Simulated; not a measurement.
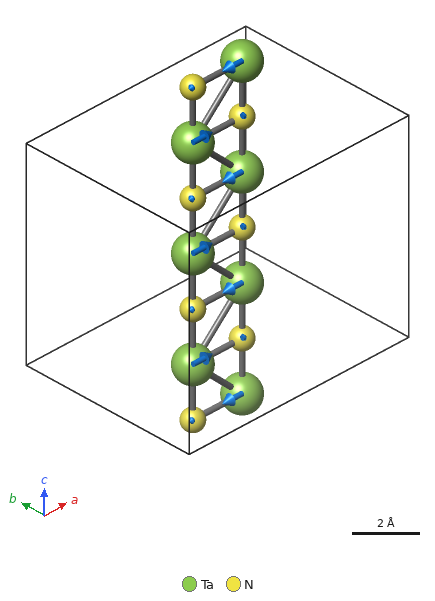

A relaxation of a wire of composition TaN. The starting structure is drawn; blue arrows show the displacements (the part carried along by the change of the cell is left out), magnified 5 times.

The picture is a ball-and-stick view of the 2 repeat of the cell, with the vacuum cut short, seen from a free direction.

Case: ladder chain of atoms.

Level of theory: DFT PBE, scalar-relativistic, plane waves, PAW. Set-up: plane-wave cutoff 420 eV; k-point mesh 1 × 1 × 16; occupations gaussian; smearing width 0.05 eV; collinear spin; cell relaxed at fixed a, b, alpha, beta, gamma; force threshold 0.01 eV/Å; at most 45 steps.

Q: Which element moves most?

A: Tantalum: up to 0.17 Å, against 0.03 Å for nitrogen.

Q: What did the optimiser do to the structure, and how much energy did it gain?

A: The largest moves relative to the structure's centre, 0.17 Å, are those of Ta atoms. By element the largest moves are Ta 0.17 Å, N 0.03 Å. Along the periodic axis the drawn cell goes c 7.951 → 8.170 Å (+2.7 %). Near-neighbour distances that change, for instance: Ta–Ta 2.882 → 2.688 Å, N–Ta 2.087 → 1.952 Å, N–Ta 1.988 → 2.053 Å. Among the angles between lasting bonds that change: Ta–Ta–Ta 87.2° → 98.9°, N–Ta–Ta 133.6° → 145.2°, N–Ta–N 180.0° → 168.6°. After 6 accepted moves (8 points after the start) the energy has fallen by 0.736 eV per cell of the calculation. Largest force component: 3 eV/Å at the start, 0.00066 eV/Å at the end. At 2 points the geometry stayed and the basis and grid were re-selected for the new cell (energy shift of 4.5 meV per cell of the calculation at most each time). The program noted that the starting moments weren't kept.

Limits of the set-up: the k-point mesh may be coarse for a cell with partly filled bands.

Run time: a run of the PBE cell relaxation behind this (4 atoms in its input) needed 64 s (wall time) on 2 threads of Arm Neoverse V2. Launch command: `dft run input.yaml --threads 2 --pin off --max-ram 5120MiB --backend cpu --events-out ev --progress --plain --runs-dir out`. The host was shared, so the time is rough. The program was a development build.
